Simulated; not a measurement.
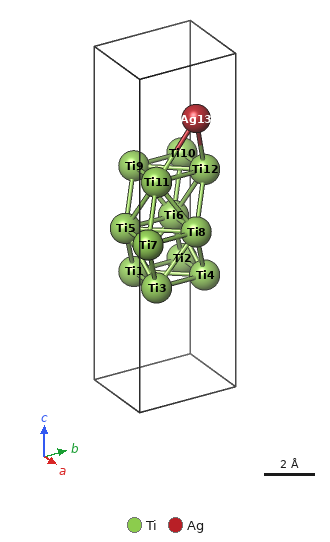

*The starting structure (ball-and-stick view of the cell of the calculation, with the vacuum cut short, seen slightly off an axis; atoms are numbered from 1 in the order of the input). An atom can appear more than once, as a periodic image.*

Near neighbours in the periodic cell (some may lie outside the picture): Ti has 9 Ti at 2.79 to 2.94 Å; Ti has 12 Ti at 2.79 to 2.94 Å; Ti has 1 Ag at 3.05 Å and 9 Ti at 2.79 to 2.94 Å; Ag has 3 Ti at 3.05 Å.

Geometry relaxation of Ti₁₂Ag (part 1 of 3)

- system: Ti₁₂Ag (slab, 13 atoms in the cell)
- method: DFT r2SCAN, scalar-relativistic, plane waves, PAW, no spin polarisation

The structure derives from an entry of the Crystallography Open Database. The input holds or restrains some coordinates. It belongs to a series of runs on one base structure; here: Ag put at a hollow Ti-Ti-Ti site. Figures and captions count atoms from 1; the log counts them from 0 in places.

## Output
```
Engine: dft, x86_64-unknown-linux-gnu
Pseudopotentials: kind: paw
Pseudopotential: Ti, paw, valence charge 12, recommended cutoff 500 eV (meta_gga), Ti.paw
Pseudopotential: Ag, paw, valence charge 19, recommended cutoff 500 eV (meta_gga), Ag.paw
Functional definition: r2SCAN
  parameter k0 = 0.174
  parameter k1 = 0.065
  parameter a1 = 4.9479
  exchange = r2scan_x(k0 = k0, k1 = k1, a1 = a1)
  correlation = r2scan_c
Crystal: 13 atoms, lattice volume = 705.700 Å³
Basis set: ecut = 500 eV, 18015 PW (Γ), exchange–correlation on 180×180×720 points (64 copies of the dense FFT grid, shifted against one another)
Bands: 98, of which v1, the nominal top of the filled ones, is band 82 counted from 1 (81 counted from 0)
Symmetry: 6 space group operations
Space group: P3m1 (ITA 156), of the structure as read, at distance tolerance 8.9e-5 Å
k-points: 7 of 36 (time reversal used)
Non-local potential: Ti, projectors of the file, l = 0: 3, l = 1: 2, l = 2: 3, l = 3: 1
Non-local potential: Ag, projectors of the file, l = 0: 3, l = 1: 2, l = 2: 2, l = 3: 1
PAW form: soft (Blöchl's): semilocal exchange-correlation on the pseudo side does not see the compensation charge
PAW frozen core: Ti, regenerated for the run's functional (the file was generated under x = pbe(κ = 0.804, μ = 0.2195149727645171), c = pbe(β = 0.06672455060314922))
PAW frozen core: Ag, regenerated for the run's functional (the file was generated under x = pbe(κ = 0.804, μ = 0.2195149727645171), c = pbe(β = 0.06672455060314922))
PAW one-centre angular grid: Ti, 590 points (default); XC on 160 Gauss nodes
PAW one-centre angular grid: Ag, 590 points (default); XC on 160 Gauss nodes
Initial density: superposition of atomic densities (neutral atoms: chi_scale 0, normalization atom), corrected by the library's trained network
Initial wavefunctions: pseudopotential atomic-orbital guess
Functional: x = r2scan, c = r2scan; τ floored in thin density (d = 2e-4 eV/Å³)
SCF iter   1: F=—  HF=-37647.811980 eV  |F-HF|=—  |Δ(HF+E_count)|=         —  Δρ=9.60e-3  dr2=2.70e0  dr2_τ=1.00e-1  ethr=1.77e-3  p=0.128 e·Å  D=3.29e-2 V/Å  ΔV_dip=-0.78 eV  dr2_dipole=4.87e-1  V_vac-E_F(+/−)=3.25/4.02 eV  ⟨swp⟩=10.0  Hψ=2940  notcnv=0
efield: sawtooth ramp at fractional position 0.9869 (placed from the atoms, in the widest stretch of the axis that holds none; the zero of the levels goes with the place), width 0.0400; the density the first Hamiltonian is built on has a dipole p = 0.128 e·Å; the dipole correction subtracts the counter field D = 3.29e-2 V/Å, which shifts the + side's vacuum level by -0.78 eV against the − side's; the planar-averaged density in the ramp window peaks in size at 5.8e-5 e/Å³
preconditioner: auto → LDOS  [metal: Δε(μ)=0.031 eV  Ē_g=2.879 eV  σ=0.100 eV  W_gap=0.17  n_scr=94 (ndim 8)  ℏωp=10.7 eV  f_vac=0.590  D(μ)=23.75/eV (n_scr^D=174)  β→1.0]
SCF iter   2: F=—  HF=-37648.048696 eV  |F-HF|=—  |Δ(HF+E_count)|=   2.37e-1  Δρ=6.71e-3  dr2=3.66e-1  dr2_τ=3.35e-2  ethr=1.66e-3  p=0.122 e·Å  D=3.13e-2 V/Å  ΔV_dip=-0.74 eV  dr2_dipole=1.91e-2  V_vac-E_F(+/−)=3.72/4.46 eV  ⟨swp⟩=4.4  Hψ=1556  notcnv=0  defer=31
SCF iter   3: F=—  HF=-37648.007678 eV  |F-HF|=—  |Δ(HF+E_count)|=   4.10e-2  Δρ=1.77e-3  dr2=6.32e-2  dr2_τ=1.13e-3  ethr=2.25e-4  p=0.130 e·Å  D=3.32e-2 V/Å  ΔV_dip=-0.78 eV  dr2_dipole=3.31e-4  V_vac-E_F(+/−)=3.66/4.45 eV  ⟨swp⟩=3.6  Hψ=1419  notcnv=0  defer=31
SCF iter   4: F=—  HF=-37648.003780 eV  |F-HF|=—  |Δ(HF+E_count)|=   3.90e-3  Δρ=5.00e-4  dr2=6.46e-3  dr2_τ=6.37e-5  ethr=3.88e-5  p=0.141 e·Å  D=3.62e-2 V/Å  ΔV_dip=-0.85 eV  dr2_dipole=1.64e-4  V_vac-E_F(+/−)=3.70/4.56 eV  ⟨swp⟩=2.0  Hψ=874  notcnv=0  defer=31
SCF iter   5: F=—  HF=-37648.004286 eV  |F-HF|=—  |Δ(HF+E_count)|=   5.06e-4  Δρ=4.76e-4  dr2=2.82e-3  dr2_τ=1.35e-4  ethr=3.96e-6  p=0.152 e·Å  D=3.89e-2 V/Å  ΔV_dip=-0.92 eV  dr2_dipole=3.04e-10  V_vac-E_F(+/−)=3.71/4.63 eV  ⟨swp⟩=3.0  Hψ=1465  notcnv=0  defer=26
SCF iter   6: F=—  HF=-37648.004025 eV  |F-HF|=—  |Δ(HF+E_count)|=   2.61e-4  Δρ=9.14e-5  dr2=1.87e-4  dr2_τ=2.09e-6  ethr=1.73e-6  p=0.157 e·Å  D=4.02e-2 V/Å  ΔV_dip=-0.95 eV  dr2_dipole=3.58e-5  V_vac-E_F(+/−)=3.72/4.67 eV  ⟨swp⟩=2.0  Hψ=1137  notcnv=0  defer=26
SCF iter   7: F=—  HF=-37648.004170 eV  |F-HF|=—  |Δ(HF+E_count)|=   1.45e-4  Δρ=5.41e-5  dr2=1.03e-4  dr2_τ=1.08e-6  ethr=1.15e-7  p=0.162 e·Å  D=4.15e-2 V/Å  ΔV_dip=-0.98 eV  dr2_dipole=1.45e-5  V_vac-E_F(+/−)=3.72/4.70 eV  ⟨swp⟩=3.0  Hψ=1012  notcnv=0  defer=20
SCF iter   8: F=—  HF=-37648.004180 eV  |F-HF|=—  |Δ(HF+E_count)|=   1.02e-5  Δρ=2.72e-5  dr2=3.18e-5  dr2_τ=1.99e-7  ethr=6.32e-8  p=0.163 e·Å  D=4.19e-2 V/Å  ΔV_dip=-0.99 eV  dr2_dipole=4.22e-6  V_vac-E_F(+/−)=3.72/4.71 eV  ⟨swp⟩=2.1  Hψ=877  notcnv=0  defer=20
SCF iter   9: F=-37648.004180 eV  HF=-37648.004181 eV  |F-HF|=1.21e-6  |Δ(HF+E_count)|=   1.35e-6  Δρ=9.24e-6  dr2=2.08e-6  dr2_τ=6.57e-8  ethr=1.38e-8  p=0.164 e·Å  D=4.20e-2 V/Å  ΔV_dip=-0.99 eV  dr2_dipole=1.03e-7  V_vac-E_F(+/−)=3.72/4.71 eV  ⟨swp⟩=25.3  Hψ=6930  notcnv=0
SCF 1 converged in 9 iterations: F = -37648.004180 eV  dr2 = 2.08e-6
  greatest PAW one-centre occupation: 1.001 electrons in one spin orbital (limit 2), on the Ag atom at site 12 (counted from 0), in its partial waves of l = 1
relax step   1: F+E_penalty+E_count = -37648.00417990 eV  Δ(F+E_penalty+E_count) = +0.000e0 eV  max|allowed force component| = 1.372e0 eV/Å  Δτ_max = 0.0000 Å  (9 SCF iters, dr2 threshold 2.25e-5 eV, accepted)
Initial density: handed on by an earlier stage of this run
Initial wavefunctions: those handed on with the density
iter 1 solved again at ethr=4.00e-4 eV; its pass at ethr=3.10e-3 eV (dr2=6.52e-1 eV) is discarded
SCF iter   1: F=—  HF=-37647.671703 eV  |F-HF|=—  |Δ(HF+E_count)|=         —  Δρ=5.47e-3  dr2=5.88e-1  dr2_τ=5.85e0  ethr=4.00e-4  p=0.164 e·Å  D=4.20e-2 V/Å  ΔV_dip=-0.99 eV  dr2_dipole=1.18e-2  V_vac-E_F(+/−)=3.72/4.71 eV  ⟨swp⟩=1.6  Hψ=2518  notcnv=0  defer=18
efield: sawtooth ramp at fractional position 0.9869 (handed on by an earlier solve), width 0.0400; the density the first Hamiltonian is built on has a dipole p = 0.164 e·Å; the dipole correction subtracts the counter field D = 4.20e-2 V/Å, which shifts the + side's vacuum level by -0.99 eV against the − side's; the planar-averaged density in the ramp window peaks in size at 2.6e-6 e/Å³
preconditioner: auto → LDOS  [metal: Δε(μ)=0.040 eV  Ē_g=2.756 eV  σ=0.100 eV  W_gap=0.22  n_scr=94 (ndim 8)  ℏωp=10.7 eV  f_vac=0.589  D(μ)=22.60/eV (n_scr^D=162)  β→1.0]
SCF iter   2: F=—  HF=-37648.310938 eV  |F-HF|=—  |Δ(HF+E_count)|=   6.39e-1  Δρ=4.10e-3  dr2=3.04e-1  dr2_τ=1.13e-2  ethr=3.61e-4  p=0.185 e·Å  D=4.75e-2 V/Å  ΔV_dip=-1.12 eV  dr2_dipole=3.81e-3  V_vac-E_F(+/−)=3.59/4.71 eV  ⟨swp⟩=3.6  Hψ=1591  notcnv=0  defer=18
SCF iter   3: F=—  HF=-37648.271303 eV  |F-HF|=—  |Δ(HF+E_count)|=   3.96e-2  Δρ=1.19e-3  dr2=2.75e-2  dr2_τ=8.70e-4  ethr=1.86e-4  p=0.161 e·Å  D=4.12e-2 V/Å  ΔV_dip=-0.97 eV  dr2_dipole=9.15e-3  V_vac-E_F(+/−)=3.74/4.72 eV  ⟨swp⟩=2.1  Hψ=1069  notcnv=0  defer=25
SCF iter   4: F=—  HF=-37648.271155 eV  |F-HF|=—  |Δ(HF+E_count)|=   1.47e-4  Δρ=3.99e-4  dr2=5.68e-3  dr2_τ=5.36e-5  ethr=1.69e-5  p=0.155 e·Å  D=3.98e-2 V/Å  ΔV_dip=-0.94 eV  dr2_dipole=2.03e-3  V_vac-E_F(+/−)=3.77/4.71 eV  ⟨swp⟩=2.0  Hψ=778  notcnv=0  defer=25
SCF iter   5: F=—  HF=-37648.271558 eV  |F-HF|=—  |Δ(HF+E_count)|=   4.03e-4  Δρ=2.66e-4  dr2=8.38e-4  dr2_τ=4.24e-5  ethr=3.49e-6  p=0.148 e·Å  D=3.80e-2 V/Å  ΔV_dip=-0.90 eV  dr2_dipole=1.09e-5  V_vac-E_F(+/−)=3.81/4.71 eV  ⟨swp⟩=2.1  Hψ=876  notcnv=0  defer=25
SCF iter   6: F=—  HF=-37648.271396 eV  |F-HF|=—  |Δ(HF+E_count)|=   1.62e-4  Δρ=5.38e-5  dr2=5.91e-5  dr2_τ=1.39e-6  ethr=5.14e-7  p=0.149 e·Å  D=3.83e-2 V/Å  ΔV_dip=-0.91 eV  dr2_dipole=1.12e-5  V_vac-E_F(+/−)=3.80/4.71 eV  ⟨swp⟩=3.0  Hψ=1206  notcnv=0  defer=25
SCF iter   7: F=-37648.271399 eV  HF=-37648.271400 eV  |F-HF|=1.63e-6  |Δ(HF+E_count)|=   4.47e-6  Δρ=1.78e-5  dr2=6.10e-6  dr2_τ=1.79e-7  ethr=3.62e-8  p=0.149 e·Å  D=3.82e-2 V/Å  ΔV_dip=-0.90 eV  dr2_dipole=2.86e-7  V_vac-E_F(+/−)=3.80/4.71 eV  ⟨swp⟩=26.7  Hψ=7419  notcnv=0
SCF 2 converged in 7 iterations: F = -37648.271399 eV  dr2 = 6.10e-6
relax step   2: F+E_penalty+E_count = -37648.27139883 eV  Δ(F+E_penalty+E_count) = -2.672e-1 eV  max|allowed force component| = 9.019e-1 eV/Å  Δτ_max = 0.1948 Å  (7 SCF iters, dr2 threshold 1.00e-4 eV, accepted)
SCF iter   1: F=—  HF=-37647.984681 eV  |F-HF|=—  |Δ(HF+E_count)|=         —  Δρ=4.82e-3  dr2=3.84e-1  dr2_τ=5.20e0  ethr=2.79e-3  p=0.149 e·Å  D=3.82e-2 V/Å  ΔV_dip=-0.90 eV  dr2_dipole=1.42e-2  V_vac-E_F(+/−)=3.80/4.70 eV  ⟨swp⟩=3.6  Hψ=1610  notcnv=0  defer=27
efield: sawtooth ramp at fractional position 0.9869 (handed on by an earlier solve), width 0.0400; the density the first Hamiltonian is built on has a dipole p = 0.149 e·Å; the dipole correction subtracts the counter field D = 3.82e-2 V/Å, which shifts the + side's vacuum level by -0.90 eV against the − side's; the planar-averaged density in the ramp window peaks in size at 2.9e-6 e/Å³
preconditioner: auto → LDOS  [metal: Δε(μ)=0.039 eV  Ē_g=2.823 eV  σ=0.100 eV  W_gap=0.21  n_scr=94 (ndim 8)  ℏωp=10.7 eV  f_vac=0.592  D(μ)=21.65/eV (n_scr^D=148)  β→1.0]
SCF iter   2: F=—  HF=-37648.398289 eV  |F-HF|=—  |Δ(HF+E_count)|=   4.14e-1  Δρ=3.07e-3  dr2=1.68e-1  dr2_τ=6.87e-3  ethr=2.36e-4  p=0.169 e·Å  D=4.34e-2 V/Å  ΔV_dip=-1.03 eV  dr2_dipole=1.94e-2  V_vac-E_F(+/−)=3.69/4.71 eV  ⟨swp⟩=3.0  Hψ=1638  notcnv=0  defer=26
SCF iter   3: F=—  HF=-37648.368521 eV  |F-HF|=—  |Δ(HF+E_count)|=   2.98e-2  Δρ=1.17e-3  dr2=4.74e-2  dr2_τ=1.00e-3  ethr=1.03e-4  p=0.145 e·Å  D=3.73e-2 V/Å  ΔV_dip=-0.88 eV  dr2_dipole=1.60e-2  V_vac-E_F(+/−)=3.83/4.71 eV  ⟨swp⟩=2.1  Hψ=1199  notcnv=0  defer=26
SCF iter   4: F=—  HF=-37648.367226 eV  |F-HF|=—  |Δ(HF+E_count)|=   1.29e-3  Δρ=5.05e-4  dr2=1.54e-2  dr2_τ=7.08e-5  ethr=2.91e-5  p=0.143 e·Å  D=3.67e-2 V/Å  ΔV_dip=-0.87 eV  dr2_dipole=6.62e-3  V_vac-E_F(+/−)=3.84/4.71 eV  ⟨swp⟩=2.0  Hψ=829  notcnv=0  defer=25
SCF iter   5: F=—  HF=-37648.367655 eV  |F-HF|=—  |Δ(HF+E_count)|=   4.29e-4  Δρ=2.92e-4  dr2=1.32e-3  dr2_τ=6.80e-5  ethr=9.46e-6  p=0.134 e·Å  D=3.44e-2 V/Å  ΔV_dip=-0.81 eV  dr2_dipole=1.34e-7  V_vac-E_F(+/−)=3.89/4.71 eV  ⟨swp⟩=2.0  Hψ=865  notcnv=0  defer=25
SCF iter   6: F=—  HF=-37648.367380 eV  |F-HF|=—  |Δ(HF+E_count)|=   2.75e-4  Δρ=5.92e-5  dr2=6.60e-5  dr2_τ=1.71e-6  ethr=8.11e-7  p=0.134 e·Å  D=3.44e-2 V/Å  ΔV_dip=-0.81 eV  dr2_dipole=2.65e-6  V_vac-E_F(+/−)=3.89/4.71 eV  ⟨swp⟩=3.0  Hψ=1065  notcnv=0  defer=25
SCF iter   7: F=-37648.367365 eV  HF=-37648.367372 eV  |F-HF|=6.71e-6  |Δ(HF+E_count)|=   7.98e-6  Δρ=2.03e-5  dr2=8.39e-6  dr2_τ=1.57e-7  ethr=3.12e-8  p=0.134 e·Å  D=3.44e-2 V/Å  ΔV_dip=-0.81 eV  dr2_dipole=1.66e-6  V_vac-E_F(+/−)=3.89/4.71 eV  ⟨swp⟩=25.9  Hψ=7308  notcnv=0
SCF 3 converged in 7 iterations: F = -37648.367365 eV  dr2 = 8.39e-6
relax step   3: F+E_penalty+E_count = -37648.36736518 eV  Δ(F+E_penalty+E_count) = -9.597e-2 eV  max|allowed force component| = 1.743e-1 eV/Å  Δτ_max = 0.1949 Å  (7 SCF iters, dr2 threshold 5.08e-5 eV, accepted)
SCF iter   1: F=—  HF=-37647.985854 eV  |F-HF|=—  |Δ(HF+E_count)|=         —  Δρ=3.68e-3  dr2=8.89e-1  dr2_τ=7.52e-1  ethr=6.34e-4  p=0.134 e·Å  D=3.44e-2 V/Å  ΔV_dip=-0.81 eV  dr2_dipole=2.18e-1  V_vac-E_F(+/−)=3.90/4.71 eV  ⟨swp⟩=3.9  Hψ=1274  notcnv=0  defer=24
efield: sawtooth ramp at fractional position 0.9869 (handed on by an earlier solve), width 0.0400; the density the first Hamiltonian is built on has a dipole p = 0.134 e·Å; the dipole correction subtracts the counter field D = 3.44e-2 V/Å, which shifts the + side's vacuum level by -0.81 eV against the − side's; the planar-averaged density in the ramp window peaks in size at 3.4e-6 e/Å³
preconditioner: auto → LDOS  [metal: Δε(μ)=0.035 eV  Ē_g=2.890 eV  σ=0.100 eV  W_gap=0.19  n_scr=94 (ndim 8)  ℏωp=10.7 eV  f_vac=0.594  D(μ)=19.92/eV (n_scr^D=136)  β→1.0]
SCF iter   2: F=—  HF=-37648.383464 eV  |F-HF|=—  |Δ(HF+E_count)|=   3.98e-1  Δρ=2.45e-3  dr2=2.12e-1  dr2_τ=6.30e-3  ethr=5.46e-4  p=0.145 e·Å  D=3.72e-2 V/Å  ΔV_dip=-0.88 eV  dr2_dipole=3.83e-2  V_vac-E_F(+/−)=3.83/4.71 eV  ⟨swp⟩=2.0  Hψ=861  notcnv=0  defer=28
SCF iter   3: F=—  HF=-37648.377051 eV  |F-HF|=—  |Δ(HF+E_count)|=   6.41e-3  Δρ=5.85e-4  dr2=4.95e-3  dr2_τ=1.58e-4  ethr=1.30e-4  p=0.138 e·Å  D=3.54e-2 V/Å  ΔV_dip=-0.84 eV  dr2_dipole=1.05e-4  V_vac-E_F(+/−)=3.87/4.71 eV  ⟨swp⟩=2.0  Hψ=835  notcnv=0  defer=28
SCF iter   4: F=—  HF=-37648.376973 eV  |F-HF|=—  |Δ(HF+E_count)|=   7.75e-5  Δρ=2.40e-4  dr2=1.02e-3  dr2_τ=5.51e-5  ethr=3.03e-6  p=0.136 e·Å  D=3.48e-2 V/Å  ΔV_dip=-0.82 eV  dr2_dipole=6.38e-5  V_vac-E_F(+/−)=3.88/4.70 eV  ⟨swp⟩=3.4  Hψ=1240  notcnv=0  defer=28
SCF iter   5: F=—  HF=-37648.376719 eV  |F-HF|=—  |Δ(HF+E_count)|=   2.54e-4  Δρ=8.77e-5  dr2=1.23e-4  dr2_τ=2.97e-6  ethr=6.25e-7  p=0.135 e·Å  D=3.46e-2 V/Å  ΔV_dip=-0.82 eV  dr2_dipole=1.94e-6  V_vac-E_F(+/−)=3.89/4.70 eV  ⟨swp⟩=2.0  Hψ=878  notcnv=0  defer=25
SCF iter   6: F=—  HF=-37648.376726 eV  |F-HF|=—  |Δ(HF+E_count)|=   6.47e-6  Δρ=2.65e-5  dr2=9.55e-6  dr2_τ=2.55e-7  ethr=7.55e-8  p=0.134 e·Å  D=3.45e-2 V/Å  ΔV_dip=-0.81 eV  dr2_dipole=1.17e-7  V_vac-E_F(+/−)=3.89/4.70 eV  ⟨swp⟩=2.0  Hψ=861  notcnv=0  defer=25
SCF iter   7: F=—  HF=-37648.376729 eV  |F-HF|=—  |Δ(HF+E_count)|=   3.32e-6  Δρ=1.43e-5  dr2=4.78e-6  dr2_τ=1.12e-7  ethr=1.16e-9  p=0.134 e·Å  D=3.44e-2 V/Å  ΔV_dip=-0.81 eV  dr2_dipole=2.79e-8  V_vac-E_F(+/−)=3.89/4.70 eV  ⟨swp⟩=23.6  Hψ=7037  notcnv=0
SCF iter   8: F=-37648.376729 eV  HF=-37648.376729 eV  |F-HF|=1.16e-7  |Δ(HF+E_count)|=   1.56e-7  Δρ=4.15e-6  dr2=3.60e-7  dr2_τ=6.91e-9  ethr=1.16e-9  p=0.134 e·Å  D=3.44e-2 V/Å  ΔV_dip=-0.81 eV  dr2_dipole=4.66e-9  V_vac-E_F(+/−)=3.89/4.70 eV  ⟨swp⟩=11.7  Hψ=5235  notcnv=0
SCF 4 converged in 8 iterations: F = -37648.376729 eV  dr2 = 3.60e-7
```

Cost: the r2SCAN relaxation behind this (13 atoms in its input) took 1.9 min (wall time) on 4 threads of Intel Xeon 6975P-C (Granite Rapids), with a peak memory of 3.3 GiB. Command: `dft run input.yaml --threads 4 --pin off --max-ram 10240MiB --backend cpu --events-out ev --progress --plain --runs-dir out`. The host was shared with other jobs. The program was a development build.
